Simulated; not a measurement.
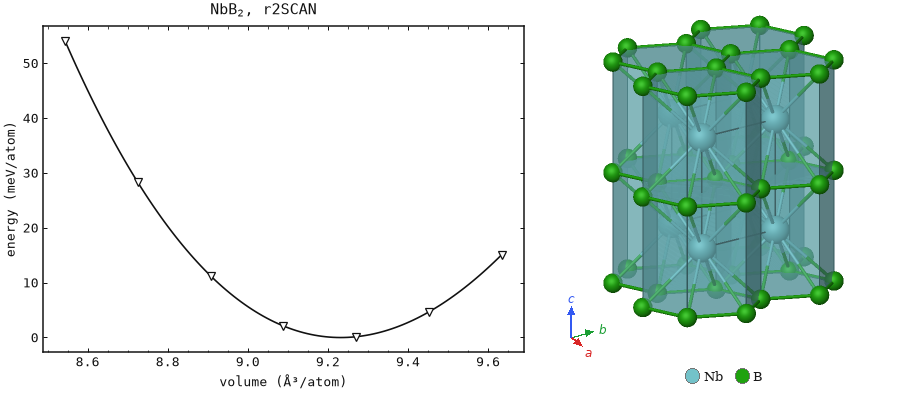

Plotted: energy against volume for NbB₂, space group P6/mmm (No. 191). The conventional cell is drawn beside the plot.

Starting cell:
```cif
data_structure
_symmetry_space_group_name_H-M 'P 1'
_symmetry_Int_Tables_number 1
_cell_length_a 3.0860
_cell_length_b 3.0860
_cell_length_c 3.3060
_cell_angle_alpha 90.000
_cell_angle_beta 90.000
_cell_angle_gamma 120.000
_cell_volume 27.27
loop_
_atom_site_label
_atom_site_type_symbol
_atom_site_fract_x
_atom_site_fract_y
_atom_site_fract_z
_atom_site_occupancy
Nb1 Nb 0.00000 0.00000 0.00000 1
B1 B 0.66667 0.33333 0.50000 1
B2 B 0.33333 0.66667 0.50000 1
```

How it was computed, with an electronic-structure code: plane-wave DFT, no spin polarisation; energies at scaled volumes of the given cell, shape and fractions fixed, counted from the fit's minimum, third-order Birch-Murnaghan fit. Level: r2SCAN.

- k mesh: 10×10×8
- occupations: Fermi–Dirac
- smearing width: 0.05 eV
- potentials: built-in PAW
- wave cutoff: 500 eV
- density cutoff: 2000 eV

This calculation gives: equilibrium volume 9.23 Å³/atom and bulk modulus 297 GPa.

Now Nb is replaced by Ti on all its sites, which gives TiB₂ in the same structure. Predict the effect.

The equilibrium volume falls from 9.23 to 8.52 Å³/atom (−7.7 %) and the bulk modulus falls from 297 to 263 GPa (−11 %).

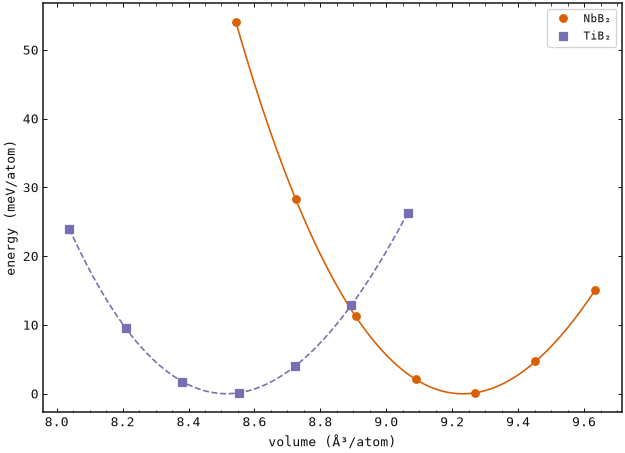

The two results together.

For both, limits of the calculation: shape and atomic fractions are frozen while scaling, which makes layered, chain and framework solids too stiff.

V0 and the bulk modulus come from third-order Birch–Murnaghan fits.

Run times: of two timed runs behind this (r2SCAN equation of state; inputs of 3 atoms), the shorter needed 16 s of wall time and the longer 19 s, on 2 threads of Arm Neoverse V1 or Intel Xeon at 2.7 GHz. The hosts were shared, and the program was a development build.
